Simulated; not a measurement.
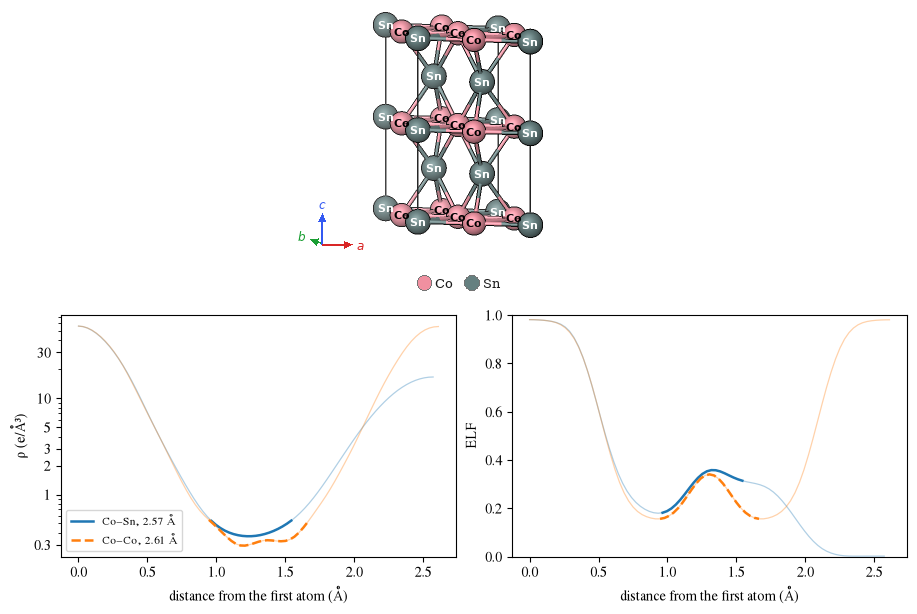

CoSn. Valence charge density (pseudo) and ELF along straight lines between neighbouring atoms. Thin, pale parts lie inside the atomic spheres. The structure is drawn too.

Space group P6/mmm; a cell that goes back to a database of computed crystals (as listed there, or changed since), not necessarily the ambient phase; computed without spin polarisation.

Computed with DFT PBEsol, scalar-relativistic, plane waves, PAW.

Core electrons are frozen (PAW), and the valence fields are smoothed inside the atomic spheres.

**What can be read from the curves?**

Co–Sn (2.57 Å): ρ is about 0.37 e/Å³ halfway; the ELF is about 0.35 at the midpoint.
Co–Co (2.61 Å): the density is about 0.32 e/Å³ at the midpoint; the ELF is about 0.35 at the midpoint.

Timing: the PBEsol cell relaxation behind this (12 atoms in its input) needed 72 s (wall time) on 2 threads of virtual AMD Turin (Zen 5), with a peak memory of 1.4 GiB. The host was shared, so the time is rough. The program was a development build.
